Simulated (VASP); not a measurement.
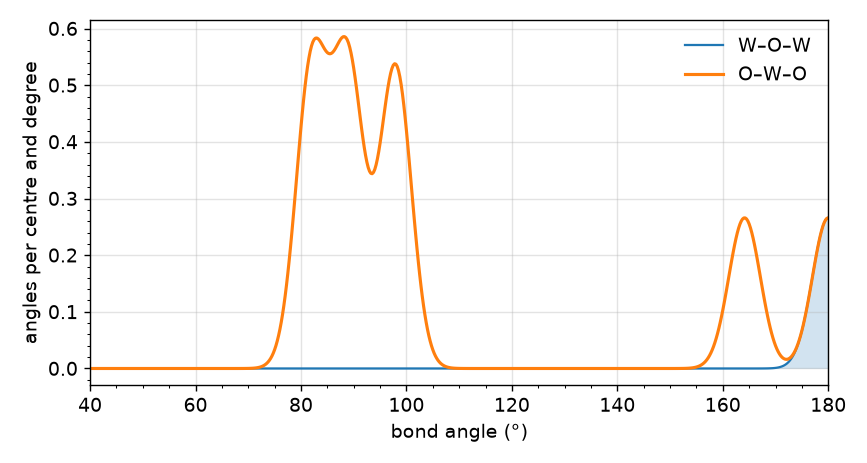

Bond-angle distributions computed from the structure of WO₃; each angle is a Gaussian of σ = 3.0°. Bonds counted: O–W up to 2.42 Å. Basis of the simulation: an entry of the Crystallography Open Database, as set up for an electronic-structure calculation.

Give the groups of angles for each curve.

Answer. W–O–W: 180° (1 per centre)
O–W–O: 82–89° (8 per centre); 98° (4 per centre); 164° (2 per centre); 180° (1 per centre)

What coordination geometry do the angles point to, counting the bonds named above alone?

Answer. O has 2 W neighbours in a linear arrangement.

The structure has space group P4/nmm (No. 129); other forms of this composition would give other results.

Timing: the PBE single point behind this (8 atoms in its input) took 87 s of wall time on one MPI rank of Intel Xeon Platinum 8259CL (Skylake/Cascade Lake). The host was shared with other jobs, which can slow a run.
